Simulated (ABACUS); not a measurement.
**NaCl: 7 runs along one coordinate**

System: NaCl (Fm-3m, 2 atoms in the cell).
Method: Kohn-Sham DFT of a periodic cell, PBE, PseudoDojo NC SR 0.4.1 PBE standard, no spin polarisation (ABACUS 3.10.1).

The 7 runs differ only in the geometry, by an even scaling of the cell at fixed fractional positions. The structure derives from a Materials Project entry.

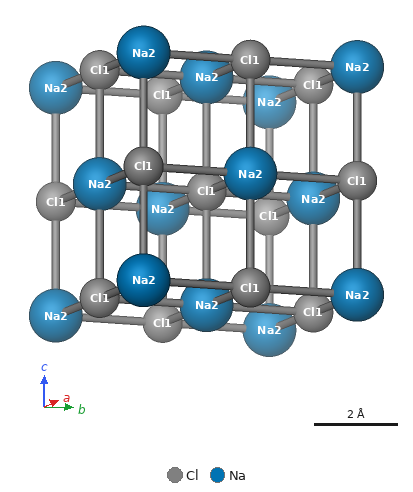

Figure 1. The structure of run 4 (ball-and-stick view of the cell 4 times as large as that of the calculation, set on its symmetry axes, seen at an oblique angle; atoms are numbered from 1 in the order of the input).

**The input of run 4**
```
INPUT_PARAMETERS
suffix              NaCl
calculation         scf
basis_type          lcao
pseudo_dir          ./
orbital_dir         ./
symmetry            1
dft_functional      pbe
ecutwfc             100
pseudo_rcut         10
nspin               1
nbands              12
ks_solver           genelpa
smearing_method     fd
smearing_sigma      0.00367493
scf_thr             1e-07
scf_nmax            100
mixing_type         broyden
mixing_beta         0.7
cal_force           1
cal_stress          1
out_mul             1
```

**File STRU of run 4**
```
ATOMIC_SPECIES
Cl 35.4500 Cl.upf
Na 22.9898 Na.upf

NUMERICAL_ORBITAL
Cl_confined-atom_7au_2s2p1d.orb
Na_confined-atom_9au_3s2p1d.orb

LATTICE_CONSTANT
1.8897261246

LATTICE_VECTORS
0.0000000000 2.7940632177 2.7940632177
2.7940632177 0.0000000000 2.7940632177
2.7940632177 2.7940632177 0.0000000000

ATOMIC_POSITIONS
Direct

Cl
0.0
1
0.5000000000 0.5000000000 0.5000000000 1 1 1

Na
0.0
1
0.0000000000 0.0000000000 0.0000000000 1 1 1
```

**File KPT of run 4**
```
K_POINTS
0
Gamma
8 8 8 0 0 0
```

Command:
```bash
OMP_NUM_THREADS=1 mpirun -np 4 abacus > log
```

Run 2 differs from it as follows:
```diff
-0.0000000000 2.7940632177 2.7940632177
-2.7940632177 0.0000000000 2.7940632177
-2.7940632177 2.7940632177 0.0000000000
+0.0000000000 2.7563009776 2.7563009776
+2.7563009776 0.0000000000 2.7563009776
+2.7563009776 2.7563009776 0.0000000000
```

**Results, with one run withheld**

```csv
run,volume per atom (Å³),"free energy per atom, from the lowest run given (meV)",pressure (GPa),gap on the mesh (eV)
1,20.504,28.61,3.86,5.69
2,20.940,?,?,?
3,21.376,11.95,2.31,5.50
4,21.813,6.54,1.65,5.41
5,22.249,2.85,1.06,5.33
6,22.685,0.75,0.53,5.25
7,23.121,0.00,0.05,5.17
```

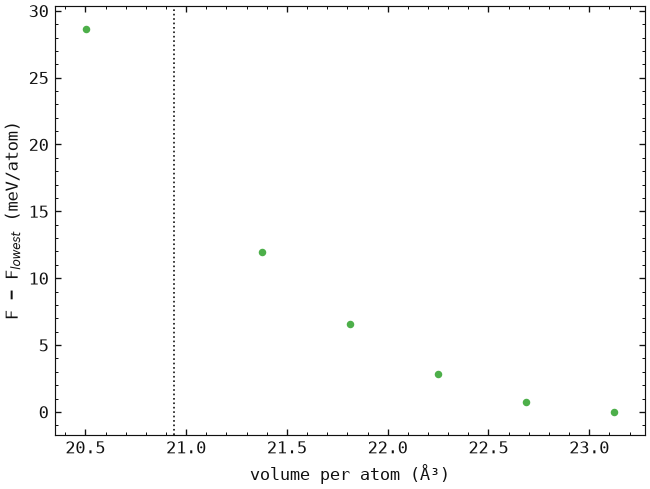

Figure 2. Free energy per atom of the runs given; the dotted line marks run 2.

Estimate the energy of run 2 from the others.

A cubic polynomial in V^(−2/3) (the Birch–Murnaghan form), fitted to the 6 runs given, misses them by at most 0.02 meV per atom. With x = V^(−2/3) − 0.12764 Å⁻², it reads F = 5.4025 + 2397.3 x + 2.6726e+05 x² + 2.5696e+05 x³ (meV per atom). At run 2 it gives 19.23 meV per atom, and the run itself gives 19.19. The slope of the fit gives a pressure −dF/dV of 3.05 GPa there, and the run prints 3.05 GPa. The fit has no minimum inside this range. The gap on the mesh goes, without turning, from 5.69 eV in run 1 to 5.17 eV in run 7; run 2 has 5.59 eV. These are gaps of this functional on this mesh, which can miss the band edges; they aren't the measured gap.

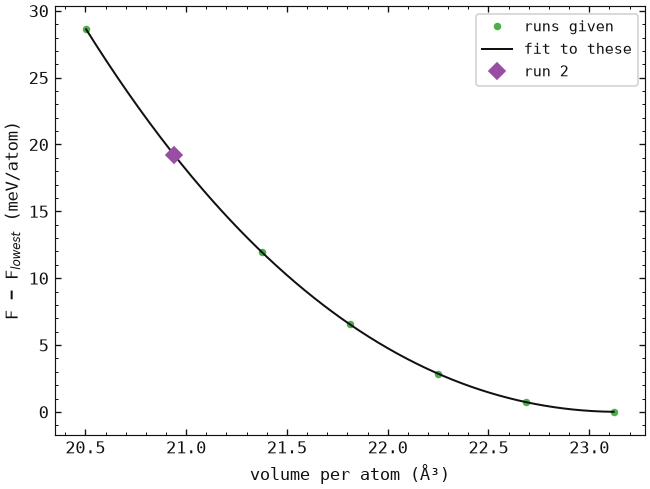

Figure 3. The fit and the withheld run.

**Some lines of the output (run 2)**
```
[...]
 E_Fermi        0.3543255611         4.8208465780
 E_Fermi        0.3867920953         5.2625764374
 E_Fermi        0.3826595875         5.2063507842
 E_Fermi        0.3830472744         5.2116255355
 E_Fermi        0.3830198360         5.2112522166
 E_Fermi        0.3829931879         5.2108896505
 E_Fermi        0.3829940901         5.2109019259
 E_Fermi        0.3829933384         5.2108916986
 E_KS(sigma->0) -124.4869190957      -1693.7314261663
 E_Fermi        0.3829932858         5.2108909820
 final etot is -1693.7314262 eV
 EFERMI = 5.210890982 eV
 TOTAL-PRESSURE: 30.466313 KBAR
 !FINAL_ETOT_IS -1693.7314261663211710 eV
```

Notes: Points of doubt noted for this run: home made orbitals.

Wall-clock times with 2 atoms in the input: PBE single point, 4.5 s; PBE equation of state (6 runs), 4.3 to 5.2 s each. They ran on 4 MPI ranks of AMD EPYC 7B13 (Zen 3). This isn't a like-for-like benchmark. The hosts were shared, so the times are rough.
